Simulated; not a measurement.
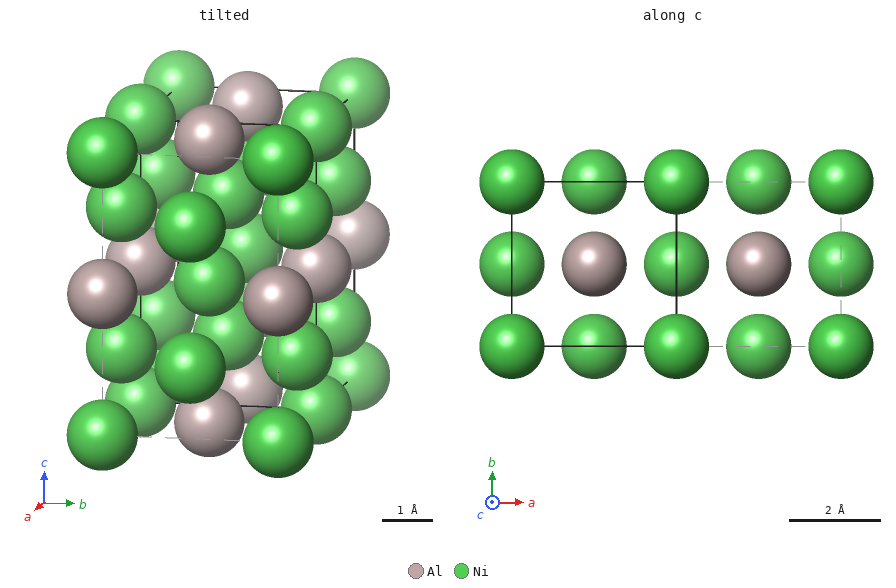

An orthographic spheres-only view of the structure, slightly off an axis and along the c axis. The solid frame is a single conventional unit cell within a 2×1×1 block.

AlNi₃, space group I4/mmm (No. 139), a = 3.65 Å, b = 3.65 Å, c = 5.83 Å, α = 90.00°, β = 90.00°, γ = 90.00°.

All computed values are from the program, DFT r2SCAN, scalar-relativistic, plane waves, PAW. Settings: a basis cut at 500 eV, k-points about 0.15 Å⁻¹ apart, Gaussian smearing of 0.15 eV, no spin polarisation (a spin-restricted run, not always the ground state).

What is the band gap, if any?

Answer. No gap: in this calculation bands cross the Fermi level.

Give the pressure and its sign.

Answer. The computed pressure is 34.4 GPa (compressed: it would expand). The stress isn't hydrostatic: its largest component is 36.1 GPa in size.

It derives from a structure listed in the Materials Project. The cell was then strained or its atoms displaced on purpose. It was the input of a calculation with the program.

At this level of theory the run's own cell isn't at rest (compressed, at 34 GPa), so its distances can differ from those at equilibrium, the more so the softer the solid.

Time and hardware: the r2SCAN single point behind this (4 atoms in its input) needed 24 s (wall time) on 2 threads of Arm Neoverse V1, with a peak memory of 0.66 GiB. Launch command: `dft run input.yaml --threads 2 --pin off --max-ram 5120MiB --backend cpu --events-out ev --progress --plain --runs-dir out`. The host was shared, so the time is rough. The program was a development build.
